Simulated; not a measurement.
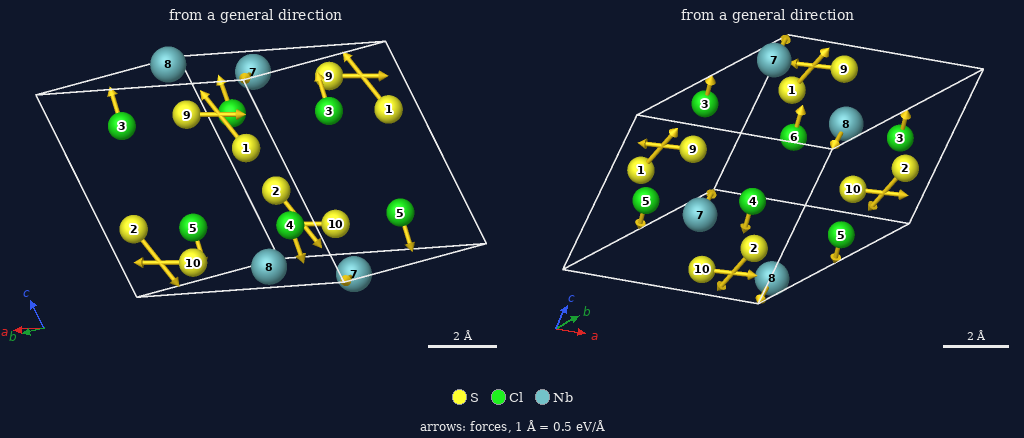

Crystal structure, spheres-only style, seen from two general directions. The wireframe shows the cell (the run's own, in a reduced setting). The arrows are the computed forces on the atoms.

System: NbS2Cl2. Method used: DFT, PAW plane waves, r2SCAN. It ran with wavefunction cutoff 500 eV, k-points about 0.26 Å⁻¹ apart, Fermi-Dirac smearing of 0.1 eV, no spin polarisation.

Q: Judging by the arrows, is the geometry relaxed?

A: No. The atoms still feel forces of up to about 0.91 eV/Å, far above a usual threshold of 0.01 to 0.03 eV/Å.

Q: Where is the maximum force, and how large is it?

A: S1 and S2, about 0.91 eV/Å.

Shown is a structure as deposited in the Crystallography Open Database, scaled to 102.5 % of the listed volume, as it stood before any relaxation. A calculation with the program used it as input.

Time and hardware: the run behind this (10 atoms in its input) took 3.6 min on one thread (processor not recorded). The command was `dft run input.yaml --threads 1 --pin off --max-ram 2560MiB --backend cpu --events-out ev --progress --plain --runs-dir out`. The program was a development build.
